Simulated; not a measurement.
## GaP: single-point calculation (part 2 of 2)

GaP (slab, 32 atoms in the cell); DFT PBE+D3(BJ), scalar-relativistic, plane waves, PAW, no spin polarisation; cutoff 420 eV, 2×2×1 k-mesh, Gaussian smearing of 0.05 eV. The structure derives from an entry of the Crystallography Open Database. It belongs to a series of runs on one base structure; here: the slab at its places in the relaxed adsorbed structure.

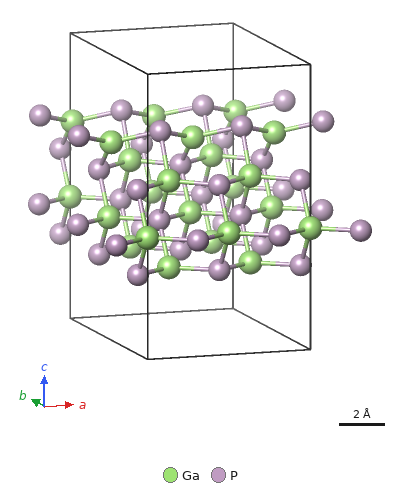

**Figure 1.** The input geometry (ball-and-stick view of the cell of the calculation, with the vacuum cut short, seen slightly off an axis; bonded neighbours outside the cell are drawn too). An atom can appear more than once, as a periodic image.

### Output, continued
```
  k-point 0: bands = ["-16.2309", "-16.2184", "-16.2110", "-16.1976", "-16.1442", "-16.1385", "-16.1375", "-16.1334", "-16.1326", "-16.1302", "-16.1285", "-16.1277", "-16.1244", "-16.1243", "-16.1230", "-16.1135", "-16.1096", "-16.1076", "-16.0980", "-16.0959", "-16.0832", "-16.0807", "-16.0805", "-16.0711", "-16.0684", "-16.0618", "-16.0611", "-16.0608", "-16.0591", "-16.0587", "-16.0337", "-16.0290", "-16.0247", "-16.0177", "-16.0070", "-16.0048", "-16.0009", "-15.9894", "-15.9849", "-15.9785",
      "-15.9773", "-15.9766", "-15.9747", "-15.9729", "-15.9700", "-15.9673", "-15.9664", "-15.9557", "-15.9434", "-15.9428", "-15.9412", "-15.9391", "-15.9324", "-15.9318", "-15.9296", "-15.9244", "-15.9192", "-15.9166", "-15.9126", "-15.9092", "-15.9084", "-15.9054", "-15.9002", "-15.8933", "-15.8926", "-15.8897", "-15.8844", "-15.8843", "-15.8704", "-15.8672", "-15.8544", "-15.8518", "-15.8212", "-15.8180", "-15.8073", "-15.8060", "-15.8045", "-15.8028", "-15.7876", "-15.7847",
      "-13.4741", "-12.5289", "-12.5132", "-12.3384", "-11.8186", "-11.7278", "-11.6069", "-11.5247", "-11.5224", "-11.4436", "-11.1587", "-10.7941", "-10.7540", "-10.7043", "-10.5427", "-10.4183", "-8.0628", "-7.8618", "-7.7691", "-7.5767", "-7.5752", "-7.5277", "-7.4653", "-7.3263", "-7.0158", "-6.8740", "-6.8524", "-6.8321", "-5.6476", "-5.3287", "-5.0712", "-4.8645", "-4.6590", "-4.5424", "-4.4600", "-4.3548", "-4.2741", "-4.1303", "-4.0489", "-3.8854",
      "-3.7779", "-3.7399", "-3.4665", "-3.3748", "-3.3596", "-3.0806", "-3.0697", "-2.9215", "-2.9027", "-2.8738", "-2.8406", "-2.7718", "-2.5195", "-2.4875", "-2.4781", "-2.3913", "-2.2563", "-2.1895", "-1.9321", "-1.8232", "-1.6987", "-1.6914", "-1.6572", "-1.4703", "-0.5894", "-0.5641", "-0.5534", "-0.3935", "-0.1998", "0.2980", "0.4386", "0.4663", "0.8731", "0.9030", "0.9332", "1.2292", "1.3905", "1.4245", "1.6248", "1.7158",
      "1.7431", "1.8254", "1.9961", "2.0381", "2.1574", "2.2860", "2.4495", "2.4840", "2.4956", "2.6414", "2.9760", "3.0266", "3.0938", "3.1434", "3.1747", "3.1862"]
  k-point 1: bands = ["-16.2282", "-16.2216", "-16.2074", "-16.2019", "-16.1436", "-16.1369", "-16.1365", "-16.1337", "-16.1336", "-16.1315", "-16.1288", "-16.1268", "-16.1247", "-16.1245", "-16.1227", "-16.1150", "-16.1097", "-16.1077", "-16.0980", "-16.0959", "-16.0803", "-16.0746", "-16.0727", "-16.0712", "-16.0702", "-16.0694", "-16.0682", "-16.0616", "-16.0608", "-16.0587", "-16.0308", "-16.0284", "-16.0243", "-16.0184", "-16.0068", "-16.0051", "-15.9949", "-15.9934", "-15.9821", "-15.9791",
      "-15.9779", "-15.9775", "-15.9769", "-15.9723", "-15.9705", "-15.9683", "-15.9635", "-15.9585", "-15.9434", "-15.9412", "-15.9411", "-15.9403", "-15.9304", "-15.9296", "-15.9281", "-15.9262", "-15.9202", "-15.9193", "-15.9120", "-15.9091", "-15.9085", "-15.9053", "-15.8962", "-15.8939", "-15.8899", "-15.8898", "-15.8878", "-15.8872", "-15.8699", "-15.8676", "-15.8545", "-15.8519", "-15.8211", "-15.8180", "-15.8071", "-15.8059", "-15.8045", "-15.8029", "-15.7875", "-15.7848",
      "-13.2248", "-13.2209", "-12.1805", "-12.1780", "-11.6349", "-11.6287", "-11.5292", "-11.5284", "-11.5144", "-11.5110", "-11.1887", "-11.1860", "-10.7552", "-10.7451", "-10.4839", "-10.4812", "-7.6672", "-7.6618", "-7.5976", "-7.5958", "-7.4904", "-7.4856", "-7.2865", "-7.2858", "-7.2837", "-7.2768", "-7.1117", "-7.1084", "-5.7880", "-5.7742", "-4.5136", "-4.5082", "-4.2531", "-4.2486", "-4.2048", "-4.2012", "-4.1404", "-4.1334", "-3.9982", "-3.9922",
      "-3.9366", "-3.9325", "-3.5429", "-3.5396", "-3.4028", "-3.3961", "-3.3716", "-3.3582", "-3.1656", "-3.1490", "-2.7725", "-2.7715", "-2.3958", "-2.3948", "-2.2915", "-2.2899", "-2.1239", "-2.1208", "-1.8755", "-1.8727", "-1.6534", "-1.6461", "-1.5536", "-1.5478", "-0.5463", "-0.5455", "-0.2951", "-0.2937", "0.1661", "0.1870", "0.4600", "0.4736", "0.8767", "0.8997", "1.1624", "1.1755", "1.2882", "1.2921", "1.6007", "1.6052",
      "1.6110", "1.6126", "1.8735", "1.8891", "1.9883", "1.9936", "2.0348", "2.0453", "2.4511", "2.4638", "3.0163", "3.0223", "3.1714", "3.1768", "3.2522", "3.2556"]
  k-point 2: bands = ["-16.2179", "-16.2149", "-16.2120", "-16.2080", "-16.1425", "-16.1378", "-16.1338", "-16.1329", "-16.1326", "-16.1322", "-16.1286", "-16.1279", "-16.1183", "-16.1181", "-16.1161", "-16.1160", "-16.1028", "-16.1004", "-16.0930", "-16.0918", "-16.0815", "-16.0815", "-16.0787", "-16.0786", "-16.0736", "-16.0735", "-16.0599", "-16.0597", "-16.0532", "-16.0522", "-16.0459", "-16.0436", "-16.0116", "-16.0114", "-16.0099", "-16.0096", "-15.9925", "-15.9922", "-15.9847", "-15.9841",
      "-15.9766", "-15.9763", "-15.9692", "-15.9692", "-15.9641", "-15.9640", "-15.9626", "-15.9626", "-15.9520", "-15.9519", "-15.9495", "-15.9494", "-15.9230", "-15.9226", "-15.9217", "-15.9210", "-15.9179", "-15.9177", "-15.9158", "-15.9154", "-15.9077", "-15.9071", "-15.9004", "-15.9001", "-15.8923", "-15.8918", "-15.8831", "-15.8824", "-15.8675", "-15.8666", "-15.8647", "-15.8640", "-15.8156", "-15.8126", "-15.8117", "-15.8092", "-15.8001", "-15.7977", "-15.7965", "-15.7941",
      "-12.9621", "-12.9582", "-12.1045", "-12.1016", "-12.0876", "-12.0849", "-11.8651", "-11.8624", "-11.3814", "-11.3768", "-11.0836", "-11.0830", "-10.8511", "-10.8489", "-10.5858", "-10.5850", "-7.8266", "-7.8254", "-7.2225", "-7.2182", "-7.2141", "-7.2133", "-6.8672", "-6.8638", "-6.4618", "-6.4591", "-6.2803", "-6.2796", "-5.8069", "-5.8050", "-5.0898", "-5.0846", "-4.5669", "-4.5618", "-4.5502", "-4.5445", "-4.4634", "-4.4603", "-4.3337", "-4.3311",
      "-4.1817", "-4.1780", "-3.9375", "-3.9368", "-3.8375", "-3.8339", "-3.6132", "-3.6122", "-3.1807", "-3.1784", "-3.0018", "-2.9982", "-2.9019", "-2.8946", "-2.6275", "-2.6273", "-2.3732", "-2.3722", "-2.1961", "-2.1954", "-1.7275", "-1.7251", "-1.5050", "-1.5028", "-0.3543", "-0.3542", "-0.3242", "-0.3214", "0.6770", "0.6892", "0.7844", "0.8056", "1.4035", "1.4075", "1.7457", "1.7498", "1.8267", "1.8268", "2.0814", "2.0860",
      "2.0977", "2.1021", "2.5600", "2.5621", "2.7517", "2.7520", "2.8428", "2.8491", "3.0171", "3.0282", "3.1104", "3.1106", "3.2419", "3.2473", "3.5499", "3.5531"]
  k-point 3: bands = ["-16.2179", "-16.2148", "-16.2121", "-16.2080", "-16.1425", "-16.1377", "-16.1342", "-16.1332", "-16.1316", "-16.1315", "-16.1293", "-16.1284", "-16.1183", "-16.1182", "-16.1161", "-16.1161", "-16.1023", "-16.0997", "-16.0932", "-16.0919", "-16.0807", "-16.0806", "-16.0789", "-16.0787", "-16.0702", "-16.0699", "-16.0683", "-16.0677", "-16.0504", "-16.0483", "-16.0463", "-16.0431", "-16.0107", "-16.0103", "-16.0096", "-16.0090", "-15.9916", "-15.9902", "-15.9885", "-15.9867",
      "-15.9735", "-15.9727", "-15.9699", "-15.9695", "-15.9653", "-15.9652", "-15.9649", "-15.9648", "-15.9513", "-15.9512", "-15.9498", "-15.9497", "-15.9222", "-15.9218", "-15.9201", "-15.9192", "-15.9186", "-15.9183", "-15.9164", "-15.9157", "-15.9063", "-15.9044", "-15.9040", "-15.9024", "-15.8897", "-15.8875", "-15.8870", "-15.8846", "-15.8675", "-15.8667", "-15.8649", "-15.8643", "-15.8156", "-15.8122", "-15.8120", "-15.8093", "-15.8000", "-15.7974", "-15.7967", "-15.7941",
      "-12.7337", "-12.7263", "-12.7246", "-12.7241", "-11.7310", "-11.7276", "-11.7272", "-11.7265", "-11.2093", "-11.2059", "-11.2026", "-11.1998", "-10.8142", "-10.8132", "-10.8112", "-10.8108", "-7.4895", "-7.4870", "-7.4809", "-7.4776", "-7.2163", "-7.2099", "-7.2089", "-7.2061", "-6.2167", "-6.2085", "-6.2065", "-6.2016", "-5.3649", "-5.3615", "-5.3600", "-5.3552", "-4.6994", "-4.6933", "-4.6928", "-4.6917", "-4.6370", "-4.6355", "-4.6300", "-4.6295",
      "-3.8754", "-3.8684", "-3.8673", "-3.8654", "-3.4309", "-3.4277", "-3.4231", "-3.4212", "-3.2418", "-3.2400", "-3.2334", "-3.2314", "-2.8544", "-2.8457", "-2.8446", "-2.8420", "-2.2461", "-2.2447", "-2.2431", "-2.2403", "-1.6138", "-1.6093", "-1.6061", "-1.6057", "-0.4374", "-0.4352", "-0.4347", "-0.4344", "0.6403", "0.6756", "0.6798", "0.6824", "1.4978", "1.5046", "1.5135", "1.5174", "2.0080", "2.0172", "2.0177", "2.0198",
      "2.4071", "2.4123", "2.4154", "2.4287", "2.8667", "2.8736", "2.8756", "2.8779", "3.2324", "3.2422", "3.2458", "3.2486", "3.6956", "3.6966", "3.6999", "3.7026"]
```

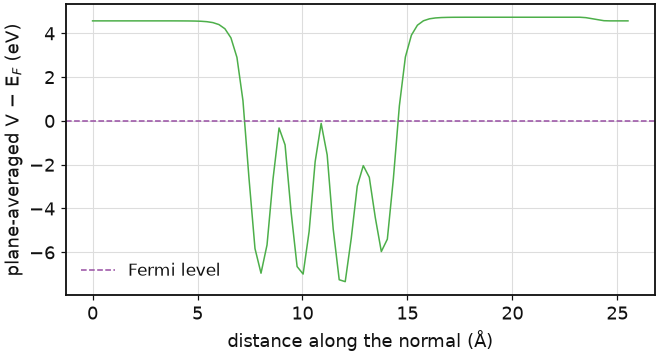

**Figure 2.** Plane average of the electrostatic potential energy of an electron across the cell, from the Fermi level. The vacuum level lies 4.73 eV above the Fermi level on the upper side and 4.57 eV on the lower.

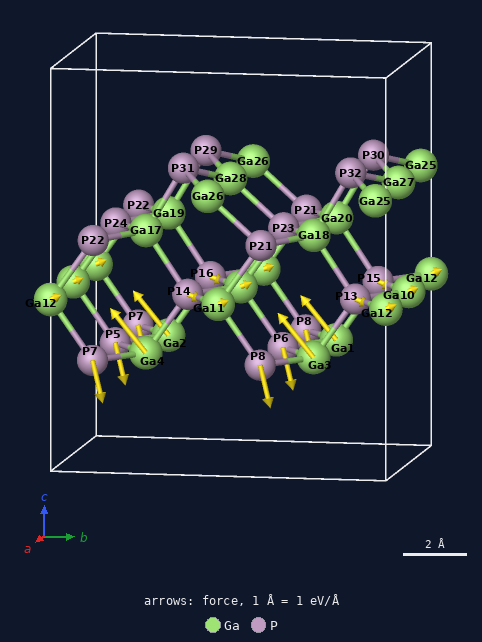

**Figure 3.** Forces on the atoms as yellow arrows (ball-and-stick view of the cell of the calculation, with the vacuum cut short, seen slightly off an axis; atoms are numbered from 1 in the order of the input); the smallest are left out. The largest act on Ga1, Ga2, Ga3, Ga4 (1.83 eV/Å); P6, P8 (1.43 eV/Å); P7 (1.42 eV/Å); P5 (1.41 eV/Å). The geometry is not a stationary point of this energy.

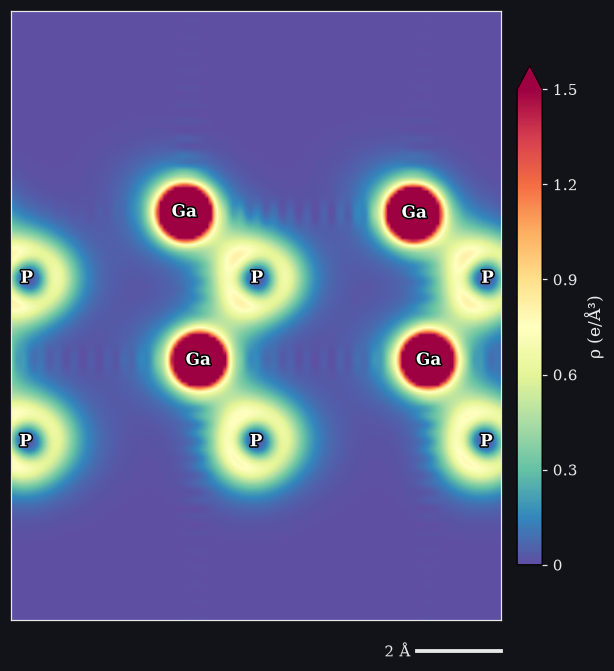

**Figure 4.** Valence charge density (pseudo) on the (100) plane of the calculation cell, a cut from vacuum to vacuum. Atoms in the plane: P and Ga. Ga–P (2.32 Å): the density is about 0.58 e/Å³ at the midpoint. Ga–P (2.36 Å): ρ is about 0.51 e/Å³ halfway. The density dies away to nearly zero in the vacuum. In a PAW calculation such maps are meaningful between the atoms, not at the nuclei.

### Summary

| quantity | value |
| --- | --- |
| outcome | converged |
| electrons treated | 288 |
| free energy | −72629.0334 eV |
| vacuum level above the Fermi level, top face | 4.73 eV |
| vacuum level above the Fermi level, bottom face | 4.57 eV |
| Fermi energy | −1.030 eV |
| gap on the k-point mesh | 0.88 eV |
| vacuum level above the Fermi level (upper face) | 4.73 eV |
| largest force (length of the vector) | 1.832 eV/Å |
| hardware | 4 threads of Intel Xeon (Granite Rapids), 32 GiB of memory available, shared host |
| wall time | 24 s (CPU time 88 s) |
| peak memory | 7.1 GiB |
